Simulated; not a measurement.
Field-gradient calculation of KYP2O7 (part 2 of 2)

KYP2O7 (Cmcm, 22 atoms in the cell); DFT, PBE, plane-wave PAW, default files, scalar-relativistic, no spin polarisation; cutoff 420 eV, 5×5×2 k-mesh, Fermi–Dirac smearing of 0.02 eV. The structure derives from a Materials Project entry.

Geometry of the input (Å; fractional positions):
```
2.8634  -4.5941  0.0000
2.8634  4.5941  0.0000
0.0000  0.0000  12.1371
K  0.6960  0.3040  0.2500
K  0.3040  0.6960  0.7500
Y  0.0000  0.0000  0.0000
Y  0.0000  0.0000  0.5000
P  0.3569  0.6431  0.3708
P  0.6431  0.3569  0.6292
P  0.3569  0.6431  0.1292
P  0.6431  0.3569  0.8708
O  0.3323  0.2287  0.6243
O  0.7698  0.2302  0.5514
O  0.6677  0.7713  0.3757
O  0.6677  0.7713  0.1243
O  0.2302  0.7698  0.4486
O  0.7713  0.6677  0.8757
O  0.2302  0.7698  0.0514
O  0.7698  0.2302  0.9486
O  0.7713  0.6677  0.6243
O  0.7197  0.2803  0.7500
O  0.2287  0.3323  0.3757
O  0.2287  0.3323  0.1243
O  0.2803  0.7197  0.2500
O  0.3323  0.2287  0.8757
```

Log, continued
```
--- PAW observables at the nuclei: V_zz in 10²¹ V/m², potentials from the cell's mean, atoms counted from 1 ---
  atom   1  K  V_zz =    +1.100991   η = 0.3736   by run symmetry: allowed   C_q = +1.6053 MHz
            electrostatic potential = -2065.271839 V   contact ρ = 34766.240255 e/Å³
  atom   2  K  V_zz =    +1.100991   η = 0.3736   by run symmetry: allowed   C_q = +1.6053 MHz
            electrostatic potential = -2065.271839 V   contact ρ = 34766.240255 e/Å³
  atom   3  Y  V_zz =    +3.478623   η = 0.6281   by run symmetry: allowed
            electrostatic potential = -5711.401160 V   contact ρ = 443891.406256 e/Å³
  atom   4  Y  V_zz =    +3.478623   η = 0.6281   by run symmetry: allowed
            electrostatic potential = -5711.401160 V   contact ρ = 443891.406256 e/Å³
  atom   5  P  V_zz =    +5.856842   η = 0.0310   by run symmetry: allowed
            electrostatic potential = -1489.201585 V   contact ρ = 16007.394538 e/Å³
  atom   6  P  V_zz =    +5.856842   η = 0.0310   by run symmetry: allowed
            electrostatic potential = -1489.201585 V   contact ρ = 16007.394538 e/Å³
  atom   7  P  V_zz =    +5.856842   η = 0.0310   by run symmetry: allowed
            electrostatic potential = -1489.201585 V   contact ρ = 16007.394538 e/Å³
  atom   8  P  V_zz =    +5.856842   η = 0.0310   by run symmetry: allowed
            electrostatic potential = -1489.201585 V   contact ρ = 16007.394538 e/Å³
  atom   9  O  V_zz =    +7.986161   η = 0.0315   by run symmetry: allowed   C_q = -4.9396 MHz
            electrostatic potential = -620.811691 V   contact ρ = 2156.174395 e/Å³
  atom  10  O  V_zz =    +8.202500   η = 0.1782   by run symmetry: allowed   C_q = -5.0734 MHz
            electrostatic potential = -620.915518 V   contact ρ = 2155.917464 e/Å³
  atom  11  O  V_zz =    +7.986161   η = 0.0315   by run symmetry: allowed   C_q = -4.9396 MHz
            electrostatic potential = -620.811691 V   contact ρ = 2156.174395 e/Å³
  atom  12  O  V_zz =    +7.986161   η = 0.0315   by run symmetry: allowed   C_q = -4.9396 MHz
            electrostatic potential = -620.811691 V   contact ρ = 2156.174395 e/Å³
  atom  13  O  V_zz =    +8.202500   η = 0.1782   by run symmetry: allowed   C_q = -5.0734 MHz
            electrostatic potential = -620.915518 V   contact ρ = 2155.917464 e/Å³
  atom  14  O  V_zz =    +7.986161   η = 0.0315   by run symmetry: allowed   C_q = -4.9396 MHz
            electrostatic potential = -620.811691 V   contact ρ = 2156.174395 e/Å³
  atom  15  O  V_zz =    +8.202500   η = 0.1782   by run symmetry: allowed   C_q = -5.0734 MHz
            electrostatic potential = -620.915518 V   contact ρ = 2155.917464 e/Å³
  atom  16  O  V_zz =    +8.202500   η = 0.1782   by run symmetry: allowed   C_q = -5.0734 MHz
            electrostatic potential = -620.915518 V   contact ρ = 2155.917464 e/Å³
  atom  17  O  V_zz =    +7.986161   η = 0.0315   by run symmetry: allowed   C_q = -4.9396 MHz
            electrostatic potential = -620.811691 V   contact ρ = 2156.174395 e/Å³
  atom  18  O  V_zz =   +12.008297   η = 0.4420   by run symmetry: allowed   C_q = -7.4274 MHz
            electrostatic potential = -619.414679 V   contact ρ = 2155.429896 e/Å³
  atom  19  O  V_zz =    +7.986161   η = 0.0315   by run symmetry: allowed   C_q = -4.9396 MHz
            electrostatic potential = -620.811691 V   contact ρ = 2156.174395 e/Å³
  atom  20  O  V_zz =    +7.986161   η = 0.0315   by run symmetry: allowed   C_q = -4.9396 MHz
            electrostatic potential = -620.811691 V   contact ρ = 2156.174395 e/Å³
  atom  21  O  V_zz =   +12.008297   η = 0.4420   by run symmetry: allowed   C_q = -7.4274 MHz
            electrostatic potential = -619.414679 V   contact ρ = 2155.429896 e/Å³
  atom  22  O  V_zz =    +7.986161   η = 0.0315   by run symmetry: allowed   C_q = -4.9396 MHz
            electrostatic potential = -620.811691 V   contact ρ = 2156.174395 e/Å³
--- Band table (eV; the first three rows and the last of 18) ---
  k-point 0: bands = ["-35.6328", "-35.6328", "-23.6977", "-23.6977", "-17.0393", "-16.9037", "-16.4162", "-16.1057", "-16.0995", "-16.0631", "-16.0550", "-15.8237", "-15.6488", "-14.8484", "-14.2736", "-13.9055", "-13.5395", "-13.5181", "-13.4793", "-13.4072", "-13.0466", "-12.9999", "-12.9479", "-12.9380", "-7.2262", "-7.2251", "-7.1978", "-7.1959", "-7.1869", "-7.1852", "-5.1876", "-4.9437", "-2.8563", "-2.2511", "-1.8528", "-1.4198", "-1.3671", "-1.2336", "-0.9168", "-0.8108", "-0.7474", "-0.7057", "-0.0969", "0.0047", "0.1484", "0.5992", "0.9310", "1.0906", "1.2478", "1.2528", "1.3982", "1.5398", "1.6369", "1.7033", "1.7366", "2.1034", "2.2664", "2.3667", "2.4894", "2.6720", "3.0077", "3.1246", "3.1260", "3.2124", "3.2371", "3.4093", "3.4300", "3.4305", "3.9536", "3.9588", "3.9679", "4.0305", "9.4980", "10.4032", "10.4900", "10.6151", "10.6363", "10.7482", "10.7954", "11.0114", "11.2767", "12.3756", "12.4245", "12.6567", "12.7363", "13.1273", "13.1549", "13.3278", "13.3617", "13.6166", "13.6434", "13.6840", "13.7223", "13.7695"]
  k-point 1: bands = ["-35.6328", "-35.6328", "-23.6977", "-23.6977", "-16.9838", "-16.9838", "-16.2023", "-16.2023", "-16.0992", "-16.0992", "-16.0591", "-16.0591", "-15.1982", "-15.1982", "-14.0488", "-14.0488", "-13.5102", "-13.5102", "-13.4689", "-13.4689", "-12.9861", "-12.9861", "-12.9730", "-12.9730", "-7.2256", "-7.2256", "-7.1967", "-7.1967", "-7.1861", "-7.1861", "-5.0733", "-5.0733", "-2.6068", "-2.6068", "-1.5630", "-1.5630", "-1.2508", "-1.2508", "-1.0970", "-1.0970", "-0.3850", "-0.3850", "-0.2563", "-0.2563", "0.3703", "0.3703", "1.0433", "1.0433", "1.2530", "1.2530", "1.3872", "1.3872", "1.6455", "1.6455", "2.1752", "2.1752", "2.3078", "2.3078", "2.4215", "2.4215", "3.0947", "3.0947", "3.2149", "3.2149", "3.2279", "3.2279", "3.4711", "3.4711", "3.9456", "3.9456", "4.0100", "4.0100", "9.9482", "9.9482", "10.5204", "10.5204", "10.6860", "10.6860", "10.7139", "10.7139", "12.2124", "12.2124", "12.5492", "12.5492", "12.8677", "12.8677", "13.1219", "13.1219", "13.2388", "13.2388", "13.6842", "13.6842", "14.0275", "14.0275"]
  k-point 2: bands = ["-35.6327", "-35.6327", "-23.6972", "-23.6972", "-17.0107", "-16.9586", "-16.3704", "-16.2417", "-16.1024", "-16.0904", "-15.9877", "-15.8878", "-15.3637", "-15.0335", "-14.2026", "-14.0499", "-13.5260", "-13.4552", "-13.3320", "-13.2656", "-13.1623", "-13.0750", "-13.0138", "-12.9501", "-7.2108", "-7.2103", "-7.2013", "-7.1991", "-7.1807", "-7.1800", "-5.1349", "-4.9982", "-2.6808", "-2.4111", "-1.7419", "-1.4925", "-1.4034", "-1.0957", "-0.9392", "-0.8327", "-0.7838", "-0.5102", "-0.1828", "-0.0081", "0.2443", "0.5819", "0.9493", "1.0700", "1.2128", "1.2680", "1.3762", "1.6463", "1.6878", "1.7284", "1.9456", "2.0794", "2.1407", "2.2462", "2.4139", "2.6697", "2.9176", "3.0004", "3.0889", "3.1913", "3.1973", "3.3653", "3.3680", "3.4462", "3.8102", "3.8757", "3.8962", "3.9224", "9.9440", "10.5038", "10.6737", "10.6821", "10.6915", "10.7483", "10.7989", "11.2387", "11.4627", "12.4469", "12.5806", "12.5885", "12.8500", "12.9733", "13.0604", "13.1752", "13.2197", "13.3231", "13.5064", "13.6058", "13.7830", "13.7877"]
  k-point 17: bands = ["-35.6326", "-35.6326", "-23.6963", "-23.6963", "-16.9959", "-16.9959", "-16.2782", "-16.2782", "-16.0662", "-16.0662", "-16.0432", "-16.0432", "-15.1616", "-15.1616", "-14.0657", "-14.0657", "-13.4727", "-13.4727", "-13.4266", "-13.4266", "-13.0567", "-13.0567", "-12.9867", "-12.9867", "-7.2189", "-7.2189", "-7.2064", "-7.2064", "-7.1598", "-7.1598", "-5.0831", "-5.0831", "-2.5067", "-2.5067", "-1.5707", "-1.5707", "-1.2258", "-1.2258", "-0.9378", "-0.9378", "-0.3298", "-0.3298", "-0.1617", "-0.1617", "0.3364", "0.3364", "1.1503", "1.1503", "1.1849", "1.1849", "1.6709", "1.6709", "1.6720", "1.6720", "2.0710", "2.0710", "2.1084", "2.1084", "2.3256", "2.3256", "2.8651", "2.8651", "3.2177", "3.2177", "3.2794", "3.2794", "3.3725", "3.3725", "3.6451", "3.6451", "3.7759", "3.7759", "10.3656", "10.3656", "10.4420", "10.4420", "10.9712", "10.9712", "11.3087", "11.3087", "12.0994", "12.0994", "12.4314", "12.4314", "12.5240", "12.5240", "13.0479", "13.0479", "13.3966", "13.3966", "13.9171", "13.9171", "14.0016", "14.0016"]
--- Löwdin populations: 22 sites ---
  site symbol       q [e]
     0      K      8.1674
     1      K      8.1674
     2      Y      9.7099
     3      Y      9.7099
     4      P      2.8425
     5      P      2.8425
     6      P      2.8425
     7      P      2.8425
     8      O      6.8051
     9      O      6.7824
    10      O      6.8051
    11      O      6.8051
    12      O      6.7824
    13      O      6.8051
    14      O      6.7824
    15      O      6.7824
    16      O      6.8051
    17      O      6.7766
    18      O      6.8051
    19      O      6.8051
    20      O      6.7766
    21      O      6.8051
  spilling = 0.012164 (of n_electrons = 144.000000)
```

File populations.tsv
```
# site	symbol	l	j	q
# orbitals = lowdin
# n_electrons = 144.000000
# spilling = 0.012164
0	K	0_3S	-	1.993886
0	K	0_4S	-	0.186373
0	K	1_3P	-	5.987190
1	K	0_3S	-	1.993886
1	K	0_4S	-	0.186373
1	K	1_3P	-	5.987190
2	Y	0_4S	-	1.975816
2	Y	0_5S	-	0.328454
2	Y	1_4P	-	5.981266
2	Y	2_4D	-	1.424410
3	Y	0_4S	-	1.975816
3	Y	0_5S	-	0.328454
3	Y	1_4P	-	5.981266
3	Y	2_4D	-	1.424410
4	P	0_3S	-	0.770640
4	P	1_3P	-	2.071846
5	P	0_3S	-	0.770640
5	P	1_3P	-	2.071846
6	P	0_3S	-	0.770640
6	P	1_3P	-	2.071846
7	P	0_3S	-	0.770640
7	P	1_3P	-	2.071846
8	O	0_2S	-	1.690073
8	O	1_2P	-	5.115046
9	O	0_2S	-	1.674625
9	O	1_2P	-	5.107776
10	O	0_2S	-	1.690073
10	O	1_2P	-	5.115046
11	O	0_2S	-	1.690073
11	O	1_2P	-	5.115046
12	O	0_2S	-	1.674625
12	O	1_2P	-	5.107776
13	O	0_2S	-	1.690073
13	O	1_2P	-	5.115046
14	O	0_2S	-	1.674625
14	O	1_2P	-	5.107776
15	O	0_2S	-	1.674625
15	O	1_2P	-	5.107776
16	O	0_2S	-	1.690073
16	O	1_2P	-	5.115046
17	O	0_2S	-	1.671034
17	O	1_2P	-	5.105524
18	O	0_2S	-	1.690073
18	O	1_2P	-	5.115046
19	O	0_2S	-	1.690073
19	O	1_2P	-	5.115046
20	O	0_2S	-	1.671034
20	O	1_2P	-	5.105524
21	O	0_2S	-	1.690073
21	O	1_2P	-	5.115046
```

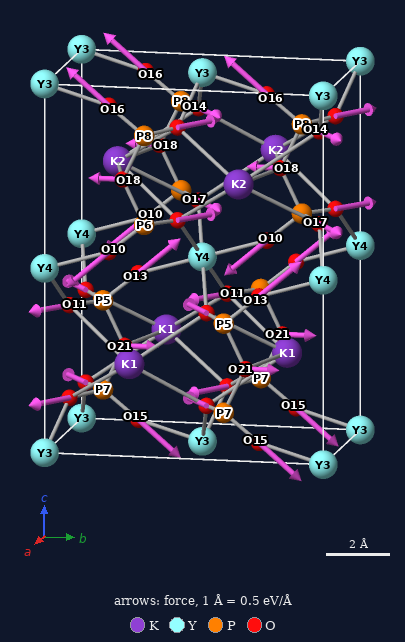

**Figure 1.** Forces on the atoms as pink arrows (ball-and-stick view of the cell 2 times as large as that of the calculation, set on its symmetry axes, seen slightly off an axis; atoms are numbered from 1 in the order of the input); the smallest are left out. The largest act on O10, O13, O15, O16 (0.93 eV/Å); O9, O11, O12, O14, O17, O19 and 2 more (0.91 eV/Å); O18, O21 (0.57 eV/Å). The geometry is not a stationary point of this energy.

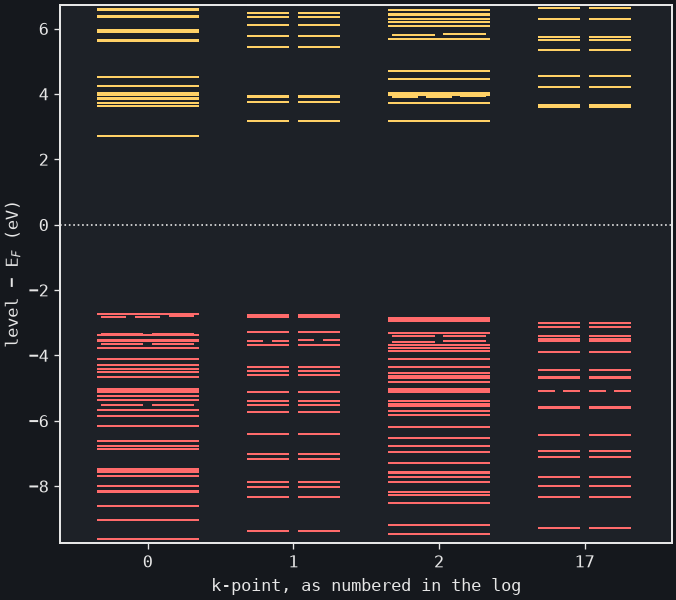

**Figure 2.** Kohn–Sham levels near the Fermi level (dotted) at the few k-points that the log prints; levels within 0.02 eV of each other stand side by side. Among these points the highest filled and lowest empty levels are 5.47 eV apart, which is the gap on the mesh.

The run behind this (22 atoms in its input) took 27 s (wall time) on one thread of Intel Xeon 6975P-C (Granite Rapids). Launch command: `dft run input.yaml --threads 1 --pin off --max-ram 2560MiB --backend cpu --events-out ev --progress --plain --runs-dir out`. The host was shared, so the time is rough. The program was a development build.
